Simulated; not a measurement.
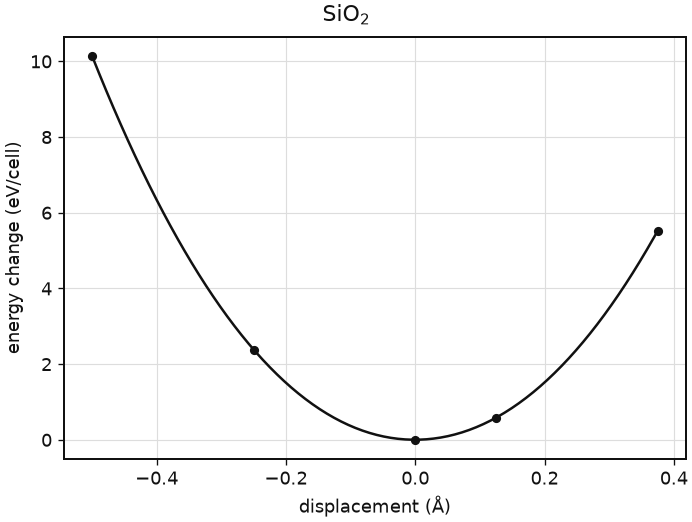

The figure shows the energy change against displacement for SiO₂, space group I-42d (No. 122).

The given structure:
```
CELL_PARAMETERS angstrom
-2.47324 2.47324 3.65636
2.47324 -2.47324 3.65636
2.47324 2.47324 -3.65636
ATOMIC_POSITIONS crystal
Si 0.00000 0.00000 0.00000
Si 0.75000 0.25000 0.50000
O 0.97317 0.62500 0.84817
O 0.37500 0.22317 0.34817
O 0.77683 0.12500 0.15183
O 0.87500 0.02683 0.65183
```

Method: all atoms of one element of a crystal moved along a line, all else fixed, by plane-wave density functional theory with PAW datasets, free energies less that of the undisturbed cell, pressure positive in compression; scalar-relativistic. Level: r2SCAN, no spin polarisation.

```tsv
setting	value
wave cutoff	500 eV
k mesh	6×6×6
occupations	Gaussian
smearing width	0.05 eV
k shift	(0, 0, 0) (mesh steps)
start	relaxed
moved element	O
direction	(0.7071, -0.7071, 0) (Cartesian unit vector)
```

From this curve and the settings, what does the calculation give for the force along the direction (sum over moved atoms), pressure and gap on the k mesh at the same points?

The force along the direction (sum over moved atoms) falls from 43.1 eV/Å at displacement −0.500 Å to −30.9 eV/Å at 0.375 Å, and changes sign near 0.00 Å. The pressure goes from 38.8 GPa at displacement −0.500 Å to 22.2 GPa at 0.375 Å, not monotonically, with a low of 0.0 GPa at 0.000 Å. The gap on the k mesh stays open and runs from 4.703 eV at displacement −0.500 Å to 5.457 eV at 0.375 Å, with its largest value, 6.557 eV, at 0.000 Å.

```json
{"displacement (Å)": "-0.500", "force along the direction (sum over moved atoms) (eV/Å)": "43.1", "pressure (GPa)": "38.8", "gap on the k mesh (eV)": "4.703"}
{"displacement (Å)": "-0.250", "force along the direction (sum over moved atoms) (eV/Å)": "19.6", "pressure (GPa)": "9.9", "gap on the k mesh (eV)": "6.077"}
{"displacement (Å)": "0.000", "force along the direction (sum over moved atoms) (eV/Å)": "0.0", "pressure (GPa)": "0.0", "gap on the k mesh (eV)": "6.557"}
{"displacement (Å)": "0.125", "force along the direction (sum over moved atoms) (eV/Å)": "-9.4", "pressure (GPa)": "2.5", "gap on the k mesh (eV)": "6.435"}
{"displacement (Å)": "0.375", "force along the direction (sum over moved atoms) (eV/Å)": "-30.9", "pressure (GPa)": "22.2", "gap on the k mesh (eV)": "5.457"}
```

Timing: 5 of the runs behind this (r2SCAN single point; inputs of 6 atoms) took 24 to 72 s of wall time each (median 54 s), on one thread of Intel Xeon at 2.5 GHz (Skylake/Cascade Lake). Launch command: `dft run input.yaml --threads 1 --pin off --max-ram 2560MiB --backend cpu --events-out ev --progress --plain --runs-dir out`. The hosts were shared with other jobs. The program was a development build.
